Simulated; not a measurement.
**Field-gradient calculation of CaO**

- system: CaO (Imm2, 2 atoms in the cell)
- method: DFT, PBE, all-electron PAW with datasets made for the crystal, scalar-relativistic, no spin polarisation

The structure derives from an entry of the Crystallography Open Database. It belongs to a series of runs on one base structure; here: atom 1 (Ca) moved by [0.141421, 0.141421, 0.0] Å, crystal datasets. Figures and captions count atoms from 1; the log counts them from 0 in places.

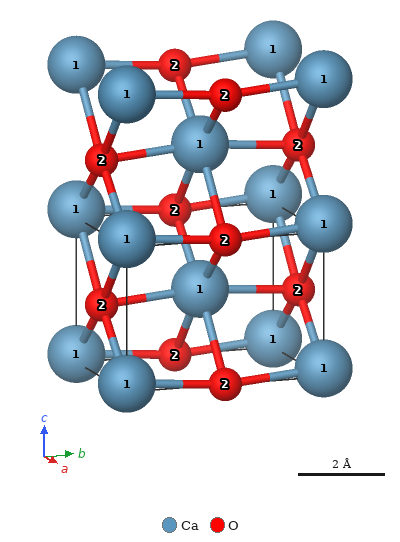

The structure as given in the input (ball-and-stick view of the cell 2 times as large as that of the calculation, set on its symmetry axes, repeated 1 × 1 × 2, seen slightly off an axis; atoms are numbered from 1 in the order of the input). An atom can appear more than once, as a periodic image.

### Summary

| quantity | value |
| --- | --- |
| outcome | converged |
| space group (tolerance 0.01 Å) | Imm2 (44) |
| electrons in bands | 16 |
| free energy | −20566.2171 eV |
| Fermi energy | 9.405 eV |
| gap on the k-point mesh | 3.97 eV |
| pressure | −2.61 GPa |
| field gradient V_zz (10²¹ V/m²) | Ca −0.65, O −0.32 |
| largest force (length of the vector) | 0.474 eV/Å |
| hardware | 1 thread of Arm Neoverse V1, 24 GiB of memory available, shared host |
| wall time | 17 s |
| peak memory | 0.51 GiB |

### The input
```yaml
crystal:
  lattice:
    - [0.0, 2.449, 2.449]
    - [2.449, 0.0, 2.449]
    - [2.449, 2.449, 0.0]
  atoms:
    - { symbol: Ca, position: [0.0, 0.0, 0.0577464271] }
    - { symbol: O, position: [0.5, 0.5, 0.5] }
kpoints:
  mp_grid: { grid: [9, 9, 9] }
scf:
  occupations: { method: fermi_dirac, width: 0.03 }
hamiltonian:
  xc: pbe
  pseudopotentials: { kind: all_electron, datasets: crystal }
output:
  forces: true
  stress: true
  eigenvalues: true
  efg: { contact_densities: true }
```

Launch command:
```bash
dft run input.yaml --threads 1 --pin off --max-ram 2048MiB --backend cpu --events-out ev --progress --plain --runs-dir out
```

### Log
```
hamiltonian.pseudopotentials.datasets: crystal makes datasets for this crystal and solves the spheres of its atoms anew in each pass: cutoff 300.0 eV, the density's 1200.0 eV; recipe 2d597422f444.33, for an error of 0.50 meV an atom under PBE, 1.0 meV for the cell; an energy difference from a run of another recipe may be off by several times the error for the cell, under r2SCAN by more, where some 0.1 meV an atom stays at smaller errors; O in spheres of 1.053 Å, 6 of its electrons in bands; Ca in spheres of 1.254 Å, 10 of its electrons in bands
Engine: dft, aarch64-unknown-linux-gnu
Pseudopotentials: kind: all_electron
Pseudopotential: Ca, paw, valence charge 10, recommended cutoff 300 eV (normal), crystal/all_electron/pbe/scalar/gaussian/Ca, Koelling and Harmon's equation, gaussian nucleus
Pseudopotential: O, paw, valence charge 6, recommended cutoff 300 eV (normal), crystal/all_electron/pbe/scalar/gaussian/O, Koelling and Harmon's equation, gaussian nucleus
Functional definition: PBE
  parameter kappa = 0.804
  parameter beta = 0.06672455060314922
  exchange = pbe_x(kappa = kappa, mu = beta*pi^2/3)
  correlation = pbe_c(beta = beta)
Crystal: 2 atoms, lattice volume = 29.376 Å³
Basis set: ecut = 300 eV, 331 PW (Γ), exchange–correlation on 40×40×40 points (8 copies of the dense FFT grid, shifted against one another)
Bands: 12, of which v1, the nominal top of the filled ones, is band 8 counted from 1 (7 counted from 0)
Symmetry: 4 space group operations
Space group: Imm2 (ITA 44), of the structure as read, at distance tolerance 3.1e-5 Å
k-points: 125 of 729 (time reversal used)
Non-local potential: Ca, projectors of the file, l = 0: 2, l = 1: 2, l = 2: 2
Non-local potential: O, projectors of the file, l = 0: 1, l = 1: 2
PAW form: soft (Blöchl's): semilocal exchange-correlation on the pseudo side does not see the compensation charge
PAW one-centre angular grid: Ca, 110 points (default); XC on its mesh's 1937 points in the sphere
PAW one-centre angular grid: O, 110 points (default); XC on its mesh's 1961 points in the sphere
Initial density: superposition of atomic densities (neutral atoms: chi_scale 0, normalization atom)
Initial wavefunctions: pseudopotential atomic-orbital guess
Functional: x = pbe(κ = 0.804, μ = 0.2195149727645171), c = pbe(β = 0.06672455060314922)
iter 1 solved again at ethr=4.40e-2 eV; its pass at ethr=1.00e-1 eV (dr2=7.04e0 eV) is discarded
SCF iter   1: F=—  HF=-20567.813886 eV  |F-HF|=—  |Δ(HF+E_count)|=         —  Δρ=1.45e-1  dr2=7.00e0  ethr=4.40e-2  ⟨swp⟩=2.1  Hψ=8423  notcnv=0
preconditioner: auto → none  [insulator: Δε(μ)=6.424 eV  Ē_g=19.042 eV  σ=0.030 eV  W_gap=1.00  n_scr=8 (ndim 8)  ℏωp=25.6 eV  f_vac=0.000  D(μ)=0.00/eV (n_scr^D=0)  ε∞_Penn≈2.8]
SCF iter   2: F=—  HF=-20567.297439 eV  |F-HF|=—  |Δ(HF+E_count)|=   5.16e-1  Δρ=1.47e-1  dr2=5.07e0  ethr=4.37e-2  ⟨swp⟩=4.3  Hψ=4395  notcnv=0  defer=5
iter 3 solved again at ethr=1.17e-3 eV; its pass at ethr=3.17e-2 eV (dr2=1.87e-1 eV) is discarded
SCF iter   3: F=—  HF=-20566.210581 eV  |F-HF|=—  |Δ(HF+E_count)|=    1.09e0  Δρ=2.07e-2  dr2=1.86e-1  ethr=1.17e-3  ⟨swp⟩=2.9  Hψ=6855  notcnv=0  defer=12
SCF iter   4: F=—  HF=-20566.233759 eV  |F-HF|=—  |Δ(HF+E_count)|=   2.32e-2  Δρ=1.42e-2  dr2=7.11e-2  ethr=1.16e-3  ⟨swp⟩=4.0  Hψ=4228  notcnv=0  defer=2
SCF iter   5: F=—  HF=-20566.219612 eV  |F-HF|=—  |Δ(HF+E_count)|=   1.41e-2  Δρ=6.56e-3  dr2=1.65e-2  ethr=4.44e-4  ⟨swp⟩=3.0  Hψ=3809  notcnv=1  defer=5
SCF iter   6: F=—  HF=-20566.216067 eV  |F-HF|=—  |Δ(HF+E_count)|=   3.54e-3  Δρ=4.46e-4  dr2=4.98e-5  ethr=1.03e-4  ⟨swp⟩=3.4  Hψ=3808  notcnv=0  defer=4
SCF iter   7: F=—  HF=-20566.217121 eV  |F-HF|=—  |Δ(HF+E_count)|=   1.05e-3  Δρ=1.84e-4  dr2=2.54e-6  ethr=3.11e-7  ⟨swp⟩=3.3  Hψ=4094  notcnv=0  defer=1
SCF iter   8: F=—  HF=-20566.217126 eV  |F-HF|=—  |Δ(HF+E_count)|=   5.31e-6  Δρ=5.49e-5  dr2=3.89e-7  ethr=1.59e-8  ⟨swp⟩=3.0  Hψ=3328  notcnv=0  defer=1
SCF iter   9: F=-20566.217126 eV  HF=-20566.217126 eV  |F-HF|=2.30e-8  |Δ(HF+E_count)|=   2.24e-7  Δρ=1.74e-5  dr2=4.61e-8  ethr=2.43e-9  ⟨swp⟩=3.0  Hψ=2875  notcnv=0  defer=1
SCF 1 converged in 9 iterations: F = -20566.217126 eV  dr2 = 4.61e-8
  Residual-converged pass: ⟨swp⟩=4.0  Hψ=3837  notcnv=0  max |occ|·‖R‖ = 5.2e-6 eV (tolerance 5.3e-6 eV)  dr2=4.49e-8  dr2_onsite=2.40e-8  max |Δocc| = 0.0e0
  greatest PAW one-centre occupation: 0.988 electrons in one spin orbital (limit 2), on the Ca atom at site 0 (counted from 0), in its partial waves of l = 0
```

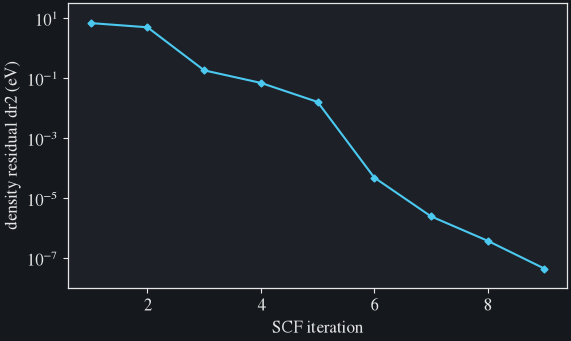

Convergence of the self-consistent field: density residual dr2 against the SCF iteration. The residual falls at every step.

```
SCF converged after 9 iterations
Free energy (F): -20566.217126 eV
Harris-Foulkes:  -20566.217126 eV  (|F-HF|=2.30e-8)
Internal energy: -20566.217126 eV  (E = F + TS)
E sigma→0 (E₀):  -20566.217126 eV
Past the cutoff: the bands carry plane waves up to 1.75 times it, of which those up to 1.5 times it add -0.000219 eV an atom, each by itself; the spheres take 0.000254 eV an atom off the energy for waves past 1.75 times it
By the cutoff:   a pressure is off by up to 0.007 GPa (1.2 times the spheres' own share and the shells' term, over an atom's volume, and 0.004 GPa: a bound that held against runs at twice the plane waves)
Past the cutoffs: a stress includes 0.0024 GPa for waves and charges beyond them, in addition to the slope of what the spheres take
In the spheres:  the bands' charges fall short by 6.0e-7 e at most (sound up to 1e-3)
Fermi energy:    9.404911 eV
--- Per-component energies (eV) ---
  E_band       = -104.973078
  E_kinetic    = 266.728692
  E_local      = -614.306855  (includes V_loc(G=0)·N_el)
  E_nonlocal   = -10.771489
  E_hartree    = 321.961220
  E_xc         = -119.628571
  E_vxc        = -155.323298  (∫ρ·V_xc dr)
  E_paw        = -20726.771589  (= ΣΔE_a)
  E_vpaw       = -1658.138342  (= ΣTr[D̂ρ^β])
  E_ewald      = -1106.347315
  E_smearing   = -0.000000  (= −TS)
  E_closure    = 1422.918780  (closes the sum)
  Σ components = -20566.217126   (vs F -20566.217126, Δ=0.00e0)
  The terms above E_closure are by the made datasets' own strengths, without shells solved beside the bands.
--- Forces (eV/Å), atoms counted from 1 ---
  atom   1  Ca    -0.33519835    -0.33519835     0.00000000
  atom   2  O      0.33524001     0.33524001     0.00000000
  max |Σ_I F_I| component: 4.17e-5 eV/Å
--- Stress (GPa, compression-positive) ---
       -1.853384      -0.257569       0.000000
       -0.257569      -1.853384       0.000000
        0.000000       0.000000      -4.132677
  P = ⅓ Tr σ = -2.6131 GPa (-26.131 kbar)
--- PAW observables at the nuclei: V_zz in 10²¹ V/m², potentials from the cell's mean, atoms counted from 1 ---
  atom   1  Ca V_zz =    -0.648357   η = 0.2453   by run symmetry: allowed
            electrostatic potential = -2216.245802 V   contact ρ = 41298.175842 e/Å³
  atom   2  O  V_zz =    -0.322064   η = 0.9053   by run symmetry: allowed
            electrostatic potential = -623.982740 V   contact ρ = 2157.425218 e/Å³
--- Band table (eV; the first three rows and the last of 125) ---
  k-point 0: bands = ["-30.3127", "-11.1451", "-11.1139", "-11.1112", "-7.8782", "7.4074", "7.4124", "7.4177", "11.7726", "13.6324"]
  k-point 1: bands = ["-30.3035", "-11.2664", "-11.1238", "-11.1168", "-7.7451", "6.9879", "7.2727", "7.3087", "12.2967", "13.7138"]
  k-point 2: bands = ["-30.2800", "-11.5493", "-11.1381", "-11.1311", "-7.4424", "6.2009", "6.9478", "6.9889", "13.3254", "13.8520"]
  k-point 124: bands = ["-30.2087", "-11.5924", "-11.3996", "-11.3066", "-7.5539", "6.2037", "6.7334", "7.0684", "11.7003", "15.2429"]
```

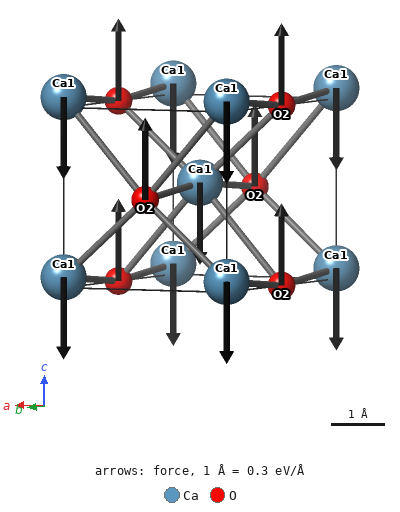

Forces on the atoms as black arrows (ball-and-stick view of the cell 2 times as large as that of the calculation, set on its symmetry axes, seen at an oblique angle; atoms are numbered from 1 in the order of the input). The largest act on O2 (0.47 eV/Å); Ca1 (0.47 eV/Å). The geometry is not a stationary point of this energy.

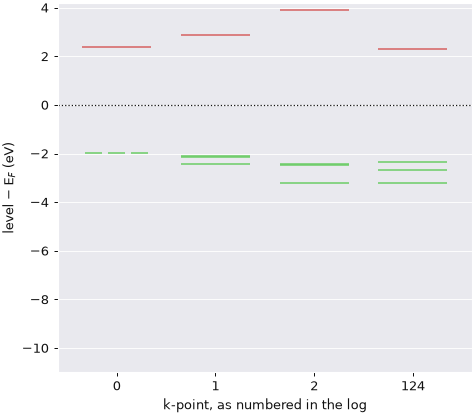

Kohn–Sham levels near the Fermi level (dotted) at the few k-points that the log prints; levels within 0.02 eV of each other stand side by side. Among these points the highest filled and lowest empty levels are 4.28 eV apart; the gap on the full mesh, 3.97 eV, has an edge at a point that isn't printed.
